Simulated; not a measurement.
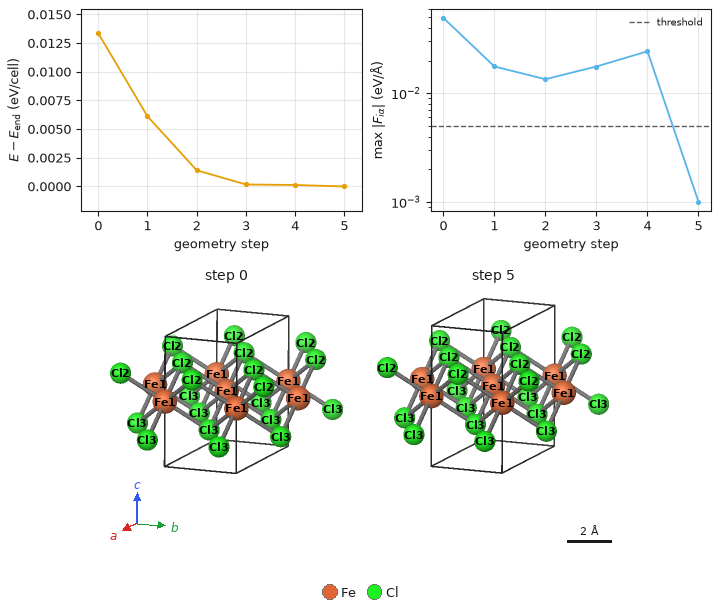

First and last geometry of a relaxation of a crystal of FeCl₂ (set up in C2/m), with the history of the run. A ball-and-stick model of the conventional cell (2 times the calculation's cell), seen slightly off an axis. Lengths and directions refer to the drawn axes.

These are results of DFT PBE, scalar-relativistic, plane waves, PAW, not measurements. Set-up: plane-wave cutoff 420 eV; k-point mesh 14 × 14 × 8; occupations gaussian; smearing width 0.1 eV; collinear spin; cell and atoms relaxed; force threshold 0.005 eV/Å; at most 80 steps.

Q: Read the history and describe the run.

A: The run was cut off at its time limit before it had confirmed the relaxation, so the last structure need not be the relaxed one. The largest moves relative to the cell, 0.10 Å, are those of Cl2 and Cl3. Cl2 goes roughly along −c. Fe stays in place. Cell: a 6.086 → 6.124 Å (+0.6 %), b 3.573 → 3.534 Å (−1.1 %), c 6.114 → 6.611 Å (+8.1 %), β 90.7° → 90.3°. Volume +7.6 %. Among the contacts that change: Fe1–Cl2 2.475 → 2.470 Å. The space group stays C2/m (No. 12). After 5 geometry steps the energy has fallen by 13.4 meV per cell of the calculation. Largest force component: 0.049 eV/Å at the start, 0.001 eV/Å at the end. The pressure goes from 0.25 to −0.01 GPa.

| step | E − E(0), meV/atom | largest force component, eV/Å | pressure, GPa | volume, Å³/atom |
| --- | --- | --- | --- | --- |
| 0 | 0.00 | 0.0494 | 0.25 | 22.161 |
| 1 | -2.41 | 0.0177 | 0.20 | 22.620 |
| 2 | -3.98 | 0.0135 | 0.09 | 23.194 |
| 3 | -4.40 | 0.0177 | 0.09 | 23.685 |
| 4 | -4.41 | 0.0244 | -0.16 | 23.872 |
| 5 | -4.45 | 0.0010 | -0.01 | 23.846 |
